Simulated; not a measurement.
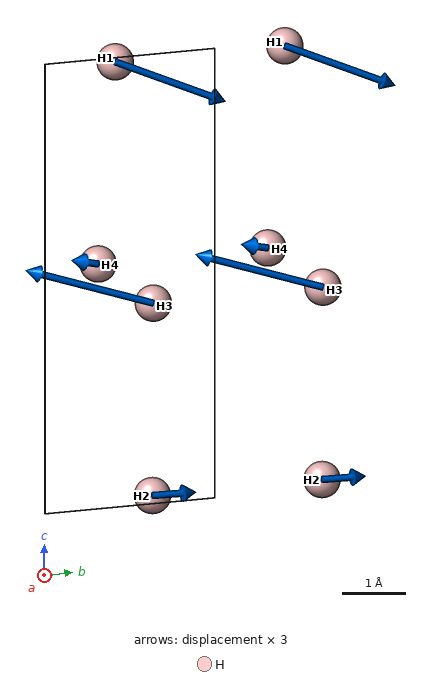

This is a relaxation of solid H (set up in P1). The starting structure is drawn; blue arrows show the displacements (the part carried along by the change of the cell is left out), magnified 3 times.

Style: ball-and-stick. Shown: the cell of the calculation, repeated 1 × 2 × 1 with one cell outlined, along the a axis.

Case: all atoms moved at random, sigma 0.15 Å for each component, cell strained at random, sigma 0.1; relaxed back.

Method: DFT PBE, scalar-relativistic, plane waves, PAW. Settings: plane-wave cutoff 420 eV; k-point mesh 8 × 8 × 4; occupations gaussian; smearing width 0.05 eV; no spin polarisation; cell and atoms relaxed; force threshold 0.01 eV/Å; at most 80 steps.

What did the optimiser do to the structure, and how much energy did it gain?

Answer. H3 moves most relative to the cell: 0.74 Å roughly along [0 −3 1]. The drawn cell changes as follows: a 3.621 → 3.508 Å (−3.1 %), b 2.969 → 3.300 Å (+11.2 %), c 7.208 → 6.860 Å (−4.8 %), α 83.9° → 79.4°, β 92.9° → 97.0°, γ 113.2° → 114.6°; the volume changes by +0.1 %. Among the contacts that change: H3–H4 1.258 → 0.750 Å, H1–H2 0.852 → 0.751 Å. New near contacts form: H3–H4 (1.26 → 0.75 Å). The space group stays P1 (No. 1). The energy falls by 1.973 eV per cell of the calculation in 28 accepted moves (35 points after the start). Largest force component: 3.6 eV/Å at the start, 0.0078 eV/Å at the end. Pressure: −5.84 GPa at the start and 0.00 GPa at the end. The line search rejected the trial steps at points 2, 9, 11, 19, 27 of the run, counted from 0. At 2 points the geometry stayed and the basis and grid were re-selected for the new cell (energy shift of 1.3 meV per cell of the calculation at most each time).

The PBE cell relaxation behind this (4 atoms in its input) took 1.8 min of wall time on one thread of Intel Xeon 6975P-C (Granite Rapids), with a peak memory of 0.46 GiB. Launch command: `dft run input.yaml --threads 1 --pin off --max-ram 2560MiB --backend cpu --events-out ev --progress --plain --runs-dir out`. The host was shared, and the program was a development build.
